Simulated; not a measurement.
Geometry relaxation of InSe

System: InSe (4 atoms in the cell).
Method: DFT, LDA, dispersion d3bj, plane waves, PAW, PAW set soft_1, no spin polarisation.

The structure derives from an entry of the Crystallography Open Database.

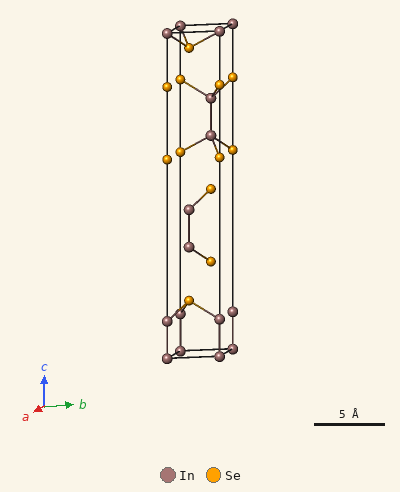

*The input geometry (ball-and-stick view of the cell 3 times as large as that of the calculation, set on its symmetry axes, seen slightly off an axis).*

Results in brief

```tsv
quantity	value
outcome	converged
space group (tolerance 0.01 Å)	R3m (160)
electrons treated	58
free energy	−21684.1841 eV
Fermi energy	8.543 eV
gap on the k-point mesh	0.31 eV
pressure	−0.01 GPa
final volume	104.77 Å³
largest force (length of the vector) at the end	0.001 eV/Å
final cell	a = 8.191 Å, b = 8.191 Å, c = 8.191 Å, α = 27.69°, β = 27.69°, γ = 27.69°
hardware	4 threads of Arm Neoverse V2, 24 GiB of memory available, shared host
wall time	35 s (CPU time 2.3 min)
peak memory	0.76 GiB
```

Settings chosen away from the usual ones: accuracy set to low; basis.ecutwfc removed. These settings are looser than, or depart from, a standard set-up, so the numbers are not reference values for this system. Notes on the run: the PAW datasets were made with another functional; the dispersion correction has no parameters fitted for this combination and takes those fitted for PBE. The input asks for low accuracy.

Input
```yaml
crystal:
  lattice:
    - [1.9600726791, 1.1316484889, 7.8726039725]
    - [-1.9600726791, 1.1316484889, 7.8726039725]
    - [0.0, -2.2632969778, 7.8726039725]
  atoms:
    - { symbol: In, position: [-0.0012281314, -0.0012281314, -0.0012281314] }
    - { symbol: In, position: [0.1135336629, 0.1135336629, 0.1135336629] }
    - { symbol: Se, position: [0.6110856872, 0.6110856872, 0.6110856872] }
    - { symbol: Se, position: [0.8343087814, 0.8343087814, 0.8343087814] }
kpoints:
  mp_grid: { grid: [12, 12, 12] }
hamiltonian:
  xc: lda
  pseudopotentials: { kind: paw, paw: { folder: soft_1 } }
  dispersion: d3bj
scf:
  occupations: { method: gaussian, width: 0.02 }
output:
  forces: true
  eigenvalues: true
  stress: true
relax:
  adjacent_minimum: "off"
  f_tol: 0.005
  max_steps: 80
  cell: { stress_tol: 0.05 }
accuracy: low
```

Launch command:
```bash
dft run input.yaml --threads 4 --pin off --max-ram 8192MiB --backend cpu --events-out ev --progress --plain --runs-dir out
```

Log
```
Warning: [file] the record states the generating functional pbe (its physics header spells it `PBE`), which answers neither for hamiltonian.xc's functional nor for the lda family's — results may be inconsistent (PPs are generated against a specific XC)
Warning: [file] the record states the generating functional pbe (its physics header spells it `PBE`), which answers neither for hamiltonian.xc's functional nor for the lda family's — results may be inconsistent (PPs are generated against a specific XC)
Warning: the engine holds no damping parameters fitted to this dispersion correction and functional, so the run takes those fitted to pbe (hamiltonian.dispersion, under Limitations)
The last accepted step is kept in [file] (removed where the run ends without a failure and the disk answers)
basis.fft_grid_basis auto: the FFT boxes are laid along the combinations [[1, 0, -1], [0, 1, -1], [0, 0, 1]] of the cell's own vectors, 3.920, 3.920 and 8.191 Å long. The dense box has 27×27×60 points. Along the cell's own vectors, as sized, it would have 60×60×60, 4.94 times as many. Of the 6 symmetry operations that the crystal satisfies within crystal.symmetry.tolerance (time reversal apart; of a slab, those that keep its plane) the dense box along the cell's own vectors carries 6, and the one as laid loses 4 of those. basis.fft_grid_basis: typed keeps the cell's own vectors: state it where this run's energies or levels are differenced outside the engine with another run's, or held beside a run that keeps those vectors.
Engine: dft, aarch64-unknown-linux-gnu
Pseudopotentials: kind: paw
Pseudopotential: In, paw, valence charge 13, recommended cutoff 420 eV (normal), [file]
Pseudopotential: Se, paw, valence charge 16, recommended cutoff 420 eV (normal), [file]
Functional definition: SPW92
  exchange = slater_x
  correlation = pw_c
Crystal: 4 atoms, lattice volume = 104.774 Å³
Basis set: ecut = 420 eV, 2067 PW (Γ), FFT grids on a1−a3, a2−a3, a3
Bands: 35, of which v1, the nominal top of the filled ones, is band 29 counted from 1 (28 counted from 0)
Symmetry: 6 space group operations
Space group: R3m (ITA 160), of the structure as read, at distance tolerance 4.7e-5 Å
k-points: 189 of 1728 (time reversal used)
Non-local potential: In, projectors of the file, l = 0: 2, l = 1: 2, l = 2: 2, l = 3: 1
Non-local potential: Se, projectors of the file, l = 0: 2, l = 1: 2, l = 2: 3, l = 3: 1
PAW form: soft (Blöchl's): semilocal exchange-correlation on the pseudo side does not see the compensation charge
PAW frozen core: In, regenerated for the run's functional, and the local potential with it (the file was generated under x = pbe(κ = 0.804, μ = 0.2195149727645171), c = pbe(β = 0.06672455060314922))
PAW frozen core: Se, regenerated for the run's functional, and the local potential with it (the file was generated under x = pbe(κ = 0.804, μ = 0.2195149727645171), c = pbe(β = 0.06672455060314922))
PAW one-centre angular grid: In, 590 points (default); XC on 64 Gauss nodes
PAW one-centre angular grid: Se, 590 points (default); XC on 64 Gauss nodes
Initial density: superposition of atomic densities (chi_scale 0.1, normalization cell, long waves kept (reshape's long-wave potential 0.60 eV rms))
Initial wavefunctions: pseudopotential atomic-orbital guess
Functional: x = slater, c = lda
SCF iter   1: F=—  HF=-21687.043745 eV  |F-HF|=—  |Δ(HF+E_count)|=         —  Δρ=5.18e-2  dr2=1.58e1  ethr=3.10e-3  ⟨swp⟩=6.9  Hψ=29387  notcnv=0
preconditioner: auto → Resta (q_TF=auto, 2.472 Å⁻¹)  ε∞=3.3  [insulator: Δε(μ)=0.113 eV  Ē_g=14.742 eV  σ=0.020 eV  W_gap=1.00  n_scr=30 (ndim 8)  ℏωp=22.4 eV  f_vac=0.008  D(μ)=0.00/eV (n_scr^D=0)  ε∞_Penn≈3.3]
SCF iter   2: F=—  HF=-21684.401720 eV  |F-HF|=—  |Δ(HF+E_count)|=    2.64e0  Δρ=1.81e-2  dr2=7.60e-1  ethr=3.10e-3  ⟨swp⟩=3.7  Hψ=13707  notcnv=0  defer=222
SCF iter   3: F=—  HF=-21684.202828 eV  |F-HF|=—  |Δ(HF+E_count)|=   1.99e-1  Δρ=6.88e-3  dr2=5.12e-2  ethr=1.31e-3  ⟨swp⟩=2.9  Hψ=9435  notcnv=0  defer=222
SCF iter   4: F=—  HF=-21684.185862 eV  |F-HF|=—  |Δ(HF+E_count)|=   1.70e-2  Δρ=1.15e-3  dr2=3.55e-3  ethr=8.83e-5  ⟨swp⟩=3.0  Hψ=13309  notcnv=0  defer=222
SCF iter   5: F=—  HF=-21684.184094 eV  |F-HF|=—  |Δ(HF+E_count)|=   1.77e-3  Δρ=5.54e-4  dr2=6.96e-4  ethr=6.12e-6  ⟨swp⟩=2.0  Hψ=12786  notcnv=0  defer=222
SCF iter   6: F=—  HF=-21684.184057 eV  |F-HF|=—  |Δ(HF+E_count)|=   3.74e-5  Δρ=1.21e-4  dr2=2.83e-5  ethr=1.20e-6  ⟨swp⟩=2.0  Hψ=7399  notcnv=0  defer=222
SCF iter   7: F=—  HF=-21684.184062 eV  |F-HF|=—  |Δ(HF+E_count)|=   4.92e-6  Δρ=3.87e-5  dr2=1.46e-6  ethr=4.88e-8  ⟨swp⟩=2.0  Hψ=12070  notcnv=0  defer=222
SCF iter   8: F=—  HF=-21684.184061 eV  |F-HF|=—  |Δ(HF+E_count)|=   3.30e-7  Δρ=1.10e-5  dr2=2.30e-7  ethr=1.72e-10  ⟨swp⟩=12.1  Hψ=36088  notcnv=0
SCF iter   9: F=-21684.184061 eV  HF=-21684.184061 eV  |F-HF|=7.28e-12  |Δ(HF+E_count)|=   7.27e-8  Δρ=2.85e-6  dr2=9.16e-9  ethr=1.72e-10  ⟨swp⟩=5.0  Hψ=26942  notcnv=0
SCF 1 converged in 9 iterations: F = -21684.184061 eV  dr2 = 9.16e-9
  greatest PAW one-centre occupation: 1.000 electrons in one spin orbital (limit 2), on the Se atom at site 3 (counted from 0), in its partial waves of l = 2
relax step   1: F+E_penalty+E_count = -21684.18406120 eV  Δ(F+E_penalty+E_count) = +0.000e0 eV  max|allowed force component| = 9.832e-4 eV/Å  Δτ_max = 0.0000 Å  P = -0.006 GPa  Ω = 104.774 Å³  (9 SCF iters, dr2 threshold 1.00e-7 eV, accepted)
Initial density: handed on by an earlier stage of this run
Initial wavefunctions: pseudopotential atomic-orbital guess (no wavefunctions were taken with the density)
iter 1 solved again at ethr=6.16e-8 eV; its pass at ethr=3.10e-3 eV (dr2=3.57e-5 eV) is discarded
SCF iter   1: F=—  HF=-21684.184060 eV  |F-HF|=—  |Δ(HF+E_count)|=         —  Δρ=2.80e-6  dr2=9.68e-9  ethr=6.16e-8  ⟨swp⟩=3.8  Hψ=46497  notcnv=0
preconditioner: auto → Resta (q_TF=auto, 2.472 Å⁻¹)  ε∞=3.5  [insulator: Δε(μ)=0.313 eV  Ē_g=14.115 eV  σ=0.020 eV  W_gap=1.00  n_scr=30 (ndim 8)  ℏωp=22.4 eV  f_vac=0.041  D(μ)=0.00/eV (n_scr^D=0)  ε∞_Penn≈3.5]
SCF iter   2: F=—  HF=-21684.184061 eV  |F-HF|=—  |Δ(HF+E_count)|=   1.35e-6  Δρ=1.72e-6  dr2=3.42e-9  ethr=1.67e-11  ⟨swp⟩=2.7  Hψ=12799  notcnv=0
SCF iter   3: F=—  HF=-21684.184061 eV  |F-HF|=—  |Δ(HF+E_count)|=   1.09e-9  Δρ=5.86e-7  dr2=1.10e-9  ethr=5.89e-12  ⟨swp⟩=2.0  Hψ=12096  notcnv=0
SCF iter   4: F=—  HF=-21684.184061 eV  |F-HF|=—  |Δ(HF+E_count)|=  8.73e-11  Δρ=2.73e-7  dr2=9.66e-11  ethr=1.90e-12  ⟨swp⟩=2.0  Hψ=12058  notcnv=0
SCF iter   5: F=-21684.184061 eV  HF=-21684.184061 eV  |F-HF|=0.00e0  |Δ(HF+E_count)|=  2.91e-11  Δρ=8.60e-8  dr2=1.03e-11  ethr=1.00e-12  ⟨swp⟩=4.0  Hψ=20615  notcnv=0
SCF 2 converged in 5 iterations: F = -21684.184061 eV  dr2 = 1.03e-11
relax step   2: F+E_penalty+E_count = -21684.18406120 eV  Δ(F+E_penalty+E_count) = -1.979e-9 eV  max|allowed force component| = 1.018e-3 eV/Å  Δτ_max = 0.0000 Å  P = -0.006 GPa  Ω = 104.774 Å³  stress off target by 7.43e-3 GPa  SCF on the basis re-selected at this cell (its energy is not comparable with the rows above)  (5 SCF iters)
```

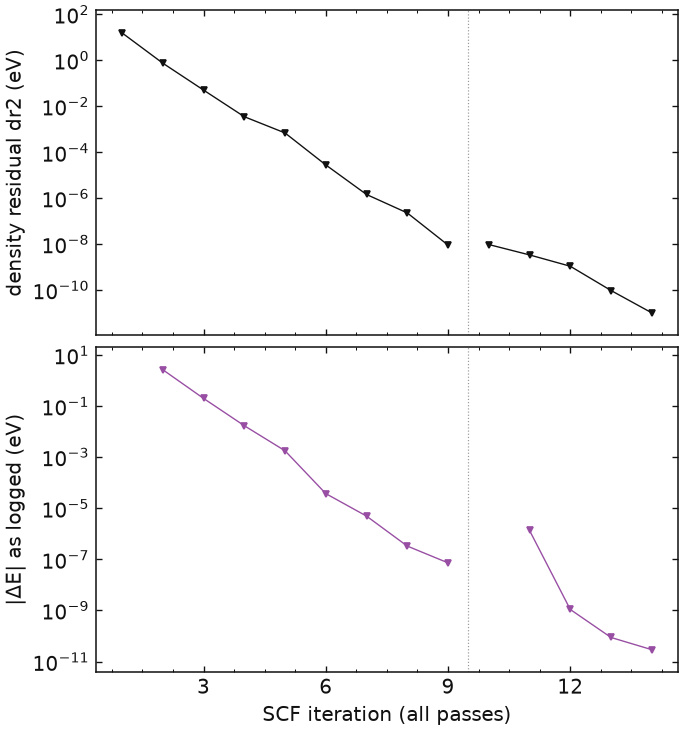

*Convergence of the self-consistent field: density residual dr2 and size of the energy change against the SCF iteration. The dotted lines part the SCF passes of the relaxation: geometry steps, rejected trials and re-solves on a re-selected basis.*

The passes take 9 and 5 iterations.

```
basis re-selected at this cell: Δ(F+E_penalty+E_count) = -1.979e-9 eV, ΔP = -0.000 GPa vs the last step (what re-selecting the basis moved, of the pressure what is left beyond the Pulay correction that the steps carried, after the strain that the cell walked since its last selection, with what the two solves' SCF thresholds leave and, on support functions, any second-order correction that the steps lacked; it is no measure of the basis error at this ecutwfc). This SCF's stress stands 7.43e-3 GPa from its target on what of the cell is left free (relax.cell.stress_tol is 5.00e-2 GPa) and its largest allowed force component is 1.02e-3 eV/Å (relax.f_tol is 5.00e-3 eV/Å): within both
SCF converged after 5 iterations
Free energy (F): -21684.184061 eV
Harris-Foulkes:  -21684.184061 eV  (|F-HF|=0.00e0)
Internal energy: -21684.184061 eV  (E = F + TS)
E sigma→0 (E₀):  -21684.184061 eV
Fermi energy:    8.542829 eV
--- Per-component energies (eV) ---
  E_band       = -866.224094
  E_kinetic    = 664.788479
  E_local      = -7857.686658  (includes V_loc(G=0)·N_el)
  E_nonlocal   = -40.135973
  E_hartree    = 3838.549355
  E_xc         = -454.941092
  E_vxc        = -363.971304  (∫ρ·V_xc dr)
  E_paw        = -12230.442918  (= ΣΔE_a)
  E_vpaw       = -946.316737  (= ΣTr[D̂ρ^β])
  E_aug_tail   = -0.000560  (compensation charges beyond the density's cutoff)
  E_ewald      = -5607.962358
  E_disp       = -1.356126  (pairwise vdW)
  E_core_change = 5.003789  (= ΣΔE_core)
  E_smearing   = -0.000000  (= −TS)
  E_closure    = -0.000000  (closes the sum)
  Σ components = -21684.184061   (vs F -21684.184061, Δ=0.00e0)
--- Forces (eV/Å), atoms counted from 1 ---
  atom   1  In     0.00000000     0.00000000     0.00008332
  atom   2  In    -0.00000000     0.00000000     0.00005366
  atom   3  Se     0.00000000     0.00000000     0.00088030
  atom   4  Se     0.00000000    -0.00000000    -0.00101792
  max |Σ_I F_I| component: 6.37e-7 eV/Å
--- Stress (GPa, compression-positive) ---
       -0.007433       0.000000       0.000000
        0.000000      -0.007433      -0.000000
        0.000000      -0.000000      -0.004180
  P = ⅓ Tr σ = -0.0063 GPa (-0.063 kbar)
--- Band table (eV; the first three rows and the last of 189) ---
  k-point 0: bands = ["-39.4873", "-39.4873", "-39.4817", "-39.4817", "-39.4647", "-39.4647", "-39.4624", "-39.4624", "-39.4558", "-39.4548", "-6.6501", "-6.4069", "-6.4069", "-6.2927", "-6.2927", "-6.2866", "-6.2866", "-6.0941", "-6.0724", "-6.0724", "-5.8387", "-5.0143", "1.3752", "4.8910", "6.3946", "6.8245", "6.8245", "7.1457", "7.1457", "10.3841", "10.5346", "12.6691", "12.6691", "13.1737", "13.7542"]
  k-point 1: bands = ["-39.4873", "-39.4873", "-39.4817", "-39.4817", "-39.4647", "-39.4647", "-39.4624", "-39.4624", "-39.4558", "-39.4548", "-6.6510", "-6.4627", "-6.4060", "-6.3385", "-6.2900", "-6.2865", "-6.2817", "-6.1141", "-6.0732", "-6.0316", "-5.7216", "-4.9403", "1.4435", "4.6745", "6.1310", "6.7042", "6.7120", "7.0663", "7.0734", "10.5538", "10.8812", "12.2327", "12.7357", "13.1733", "13.5687"]
  k-point 2: bands = ["-39.4873", "-39.4872", "-39.4817", "-39.4816", "-39.4647", "-39.4647", "-39.4624", "-39.4624", "-39.4557", "-39.4548", "-6.6645", "-6.5500", "-6.4343", "-6.4044", "-6.2977", "-6.2697", "-6.2670", "-6.1278", "-6.0752", "-5.9817", "-5.4474", "-4.7407", "1.6297", "4.1245", "5.3126", "6.4461", "6.4980", "6.8674", "7.1627", "10.6084", "11.0035", "12.0959", "12.6993", "12.8987", "13.9585"]
  k-point 188: bands = ["-39.4873", "-39.4873", "-39.4817", "-39.4817", "-39.4647", "-39.4647", "-39.4624", "-39.4624", "-39.4558", "-39.4548", "-6.6497", "-6.4077", "-6.4077", "-6.2924", "-6.2924", "-6.2866", "-6.2866", "-6.1641", "-6.0720", "-6.0720", "-5.5918", "-5.2369", "2.0077", "3.4418", "6.7483", "6.7483", "7.2389", "7.2389", "8.3859", "8.6988", "10.5881", "12.4963", "12.4963", "14.0100", "14.0100"]
--- Relaxed structure (1 steps of the walk, 1 accepted, 1 SCFs on fresh bases) ---
  F+E_penalty+E_count = -21684.18406120 eV   max|allowed force component| = 1.018e-3 eV/Å   (the final SCF, on the basis selected at the relaxed cell)
  cell:  # Å, volume = 104.7740 Å³
    - [1.960072679091672, 1.131648488904808, 7.8726039725]
    - [-1.960072679091672, 1.131648488904808, 7.8726039725]
    - [0.0, -2.263296977809617, 7.8726039725]
  atoms:
    - { symbol: In, position: [-0.0012281314, -0.0012281314, -0.0012281314] }
    - { symbol: In, position: [0.1135336629, 0.1135336629, 0.11353366289999997] }
    - { symbol: Se, position: [0.6110856872, 0.6110856872, 0.6110856872] }
    - { symbol: Se, position: [0.8343087814, 0.8343087814, 0.8343087813999999] }
```

Trajectory as extended XYZ (Å, eV, eV/Å), 2 frames, from step=1 to step=2
```
4
Lattice="1.9601 1.1316 7.8726 -1.9601 1.1316 7.8726 0.0000 -2.2633 7.8726" Properties=species:S:1:pos:R:3:forces:R:3 step=1 energy=-21684.18406 pressure_GPa=-0.01
In    0.0000    0.0000   -0.0290    0.0000   0.0000   0.0001
In    0.0000    0.0000    2.6814    0.0000   0.0000   0.0001
Se    0.0000    0.0000   14.4325    0.0000   0.0000   0.0009
Se    0.0000    0.0000   19.7045    0.0000   0.0000  -0.0010
4
Lattice="1.9601 1.1316 7.8726 -1.9601 1.1316 7.8726 0.0000 -2.2633 7.8726" Properties=species:S:1:pos:R:3:forces:R:3 step=2 energy=-21684.18406 pressure_GPa=-0.01
In    0.0000    0.0000   -0.0290    0.0000   0.0000   0.0001
In    0.0000    0.0000    2.6814    0.0000   0.0000   0.0001
Se    0.0000    0.0000   14.4325    0.0000   0.0000   0.0009
Se    0.0000    0.0000   19.7045    0.0000   0.0000  -0.0010
```
